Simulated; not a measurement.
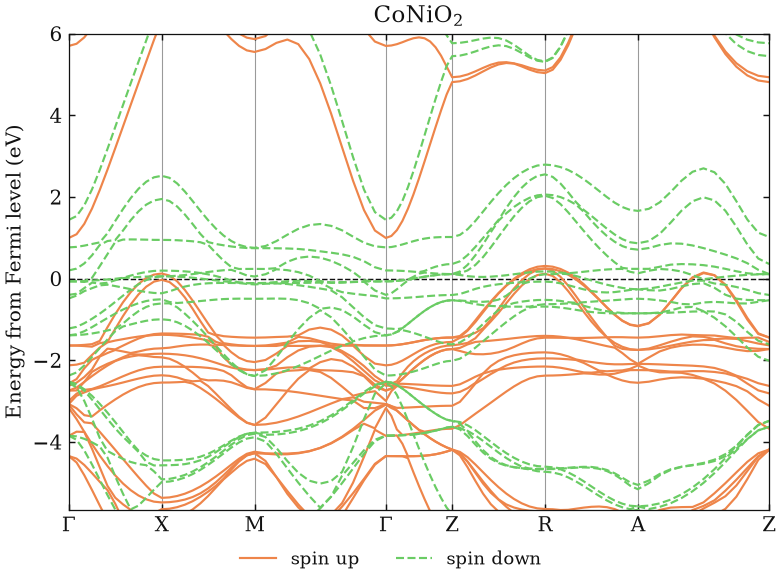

What does this figure show?

Band structure of CoNiO2, space group P4/mmm (No. 123), 4 atoms in the cell (a = 3.014 Å, c = 4.222 Å (tetragonal axes)). Method: PBEsol, all-electron LAPW, collinear spin, ferromagnetic start, no spin-orbit coupling, 9×9×6 k mesh, Fermi-Dirac smearing of 0.05 eV. Energies are counted from the Fermi level. The path runs straight from each named point to the next.

A metal: bands cross the Fermi level along this path. At M the nearest levels lie 0.11 eV below and 0.05 eV above the Fermi level.

The run ends ferromagnetic, with 4.56 μB a cell. Semilocal functionals often make such compounds metallic where correlation or magnetic order opens a gap, which also shifts bond lengths. The magnetic state is the one that this start led to; another may lie lower. The cell is at −12 GPa in this functional. The cell comes from a database of computed structures, and whether it is the stable form of this composition wasn't checked. Bands are joined in order of energy, so crossings between the computed points show as kinks or gaps.

Time and hardware: the PBEsol band structure behind this (4 atoms in its input) took 38 s (wall time) on 4 threads of Intel Xeon Platinum 8259CL (Skylake/Cascade Lake), with a peak memory of 0.76 GiB. The host was shared, so the time is rough. The program was a development build.
